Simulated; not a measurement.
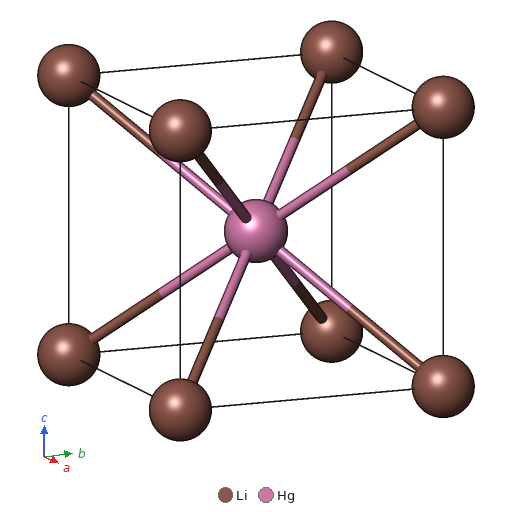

System: LiHg, space group Pm-3m (No. 221). The picture shows the conventional cell.

Structure:
```
CELL_PARAMETERS angstrom
3.29486 0.00000 0.00000
0.00000 3.29486 0.00000
0.00000 0.00000 3.29486
ATOMIC_POSITIONS crystal
Li 0.00000 0.00000 0.00000
Hg 0.50000 0.50000 0.50000
```

Method: third-order Birch-Murnaghan fit to density functional energies at scaled volumes of the given relaxed cell, shape and atoms relaxed at each volume (as far as symmetry leaves them free); energies count from the fitted minimum; plane waves with PAW datasets, Γ-centred k mesh. Level: r2SCAN, no spin polarisation.

```tsv
setting	value
wave cutoff	500 eV
k mesh	12×12×12
occupations	Gaussian
smearing width	0.1 eV
```

Predict the energy above the minimum and pressure against volume. The volume takes the values 16.812, 17.348, 17.885, 18.421, 18.958 Å³/atom.

A third-order Birch–Murnaghan fit gives V0 = 17.88 Å³/atom, B0 = 36.7 GPa and B′ = 5.7. The energy above the minimum is 8.4 meV/atom at volume 16.812 Å³/atom and 6.6 meV/atom at 18.958 Å³/atom; the lowest computed point is at volume 17.885 Å³/atom (0.0 meV/atom). The pressure falls from 2.69 GPa at volume 16.812 Å³/atom to −1.77 GPa at 18.958 Å³/atom, and changes sign near 17.89 Å³/atom. The solid is metallic at every point.

| volume (Å³/atom) | energy above the minimum (meV/atom) | pressure (GPa) |
| --- | --- | --- |
| 16.812 | 8.4 | 2.69 |
| 17.348 | 1.9 | 1.22 |
| 17.885 | 0.0 | 0.00 |
| 18.421 | 1.8 | −1.00 |
| 18.958 | 6.6 | −1.77 |

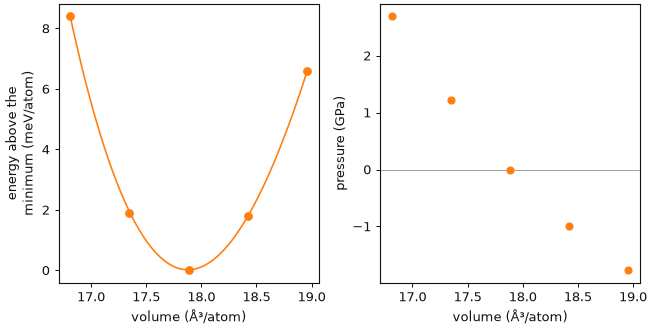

Wall time of the runs with 2 atoms in the input, where recorded: r2SCAN single point (4 runs), 5.6 to 7.7 s each; r2SCAN cell relaxation, 26 s. They ran on one thread (processor not recorded). The times give a sense of scale, and aren't a controlled comparison. The program was a development build.
